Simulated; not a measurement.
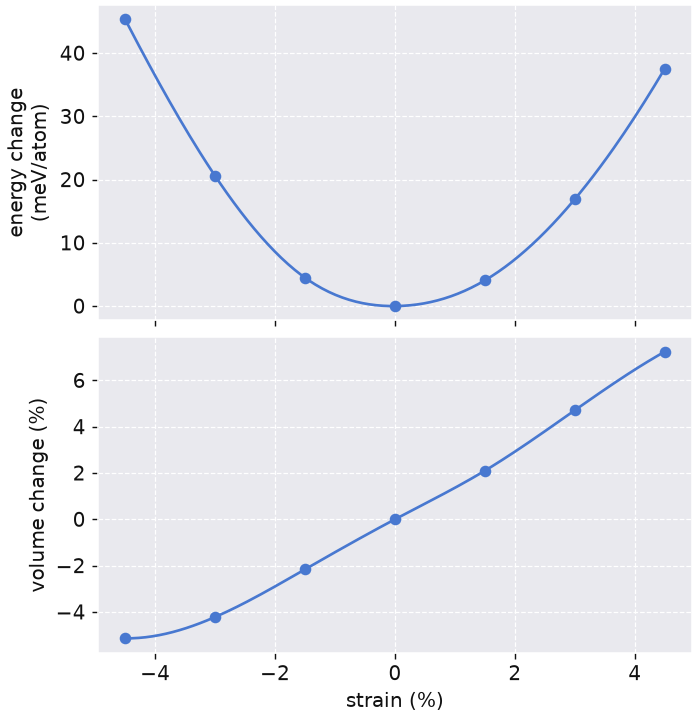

The plot gives the computed energy change and volume change against strain for TlBi₂, space group P6/mmm (No. 191).

Cell as given: a = 5.650 Å, b = 5.650 Å, c = 3.321 Å, α = 90.00°, β = 90.00°, γ = 120.00°; 3 atoms.

Calculation: energy, stress and cell of a relaxed crystal along a series of strains, atoms and what the cell freedom names relaxed within the symmetry; plane waves with PAW datasets, Γ-centred k mesh; energies extrapolated to zero smearing. Level: PBEsol, no spin polarisation.

wave cutoff 420 eV; k mesh 9×9×12; occupations Gaussian; smearing width 0.1 eV; strain kind biaxial in the ab plane; cell freedom length and tilt of c free.

### Is the given structure stable along this path?

Yes: the energy rises on both sides of the starting structure, which is therefore a minimum along this path.

### What does the volume change do across the range?

It rises from −5.14 % at strain −4.5 % to 7.24 % at 4.5 %.

Wall times with 3 atoms in the input: PBEsol single point, 12 s; PBEsol cell relaxation (6 runs), 45 to 74 s each. They ran on one thread (processor not recorded). The times give a sense of scale, and aren't a controlled comparison. The program was a development build.
